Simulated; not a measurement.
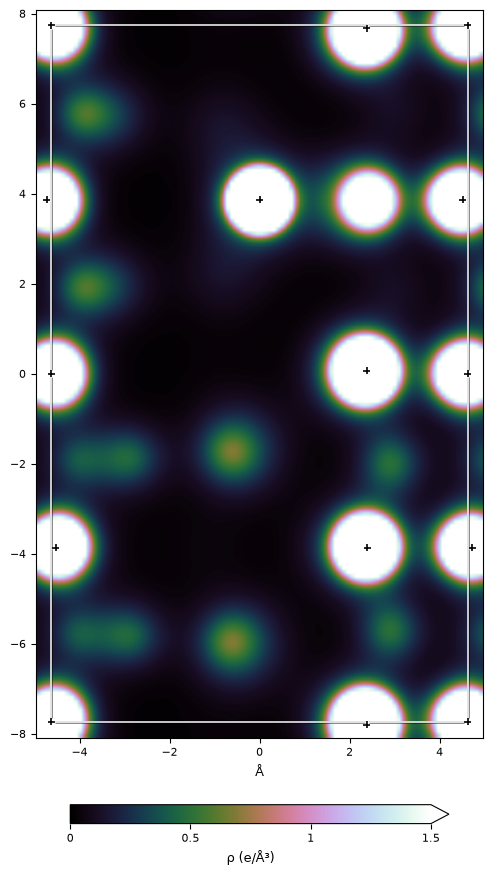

The valence pseudo-density on a plane through atoms (crosses mark nuclei in the plane).

Level of theory: DFT PBE, scalar-relativistic, plane waves, PAW.

Candidates:
A. CuSn₁₆O₁₆ (cell charge +1, with a compensating background) (cell with a defect), a = 9.25 Å, b = 9.25 Å, c = 9.25 Å, α = 107.47°, β = 107.47°, γ = 113.56°. The program warned that a starting moment wasn't kept; spin-polarised, but the moments vanished.
B. TiAl₂, a = 3.93 Å, b = 12.15 Å, c = 4.01 Å, α = 90.00°, β = 90.00°, γ = 90.00°. Space group Cmmm; computed without spin polarisation.

> Which system is this?

Candidate A: CuSn₁₆O₁₆ on the (110) plane of the calculation cell, which holds Sn, O and Cu. Sn–O (2.25 Å): ρ at the midpoint is about 0.44 e/Å³.

Run times: of two timed runs behind this, the shorter took 4 min of wall time and the longer 4.3 min, on 1 to 4 threads of Intel Xeon 6975P-C (Granite Rapids) or Intel Xeon at 2.5 GHz (Skylake/Cascade Lake). Shared hosts; development build.
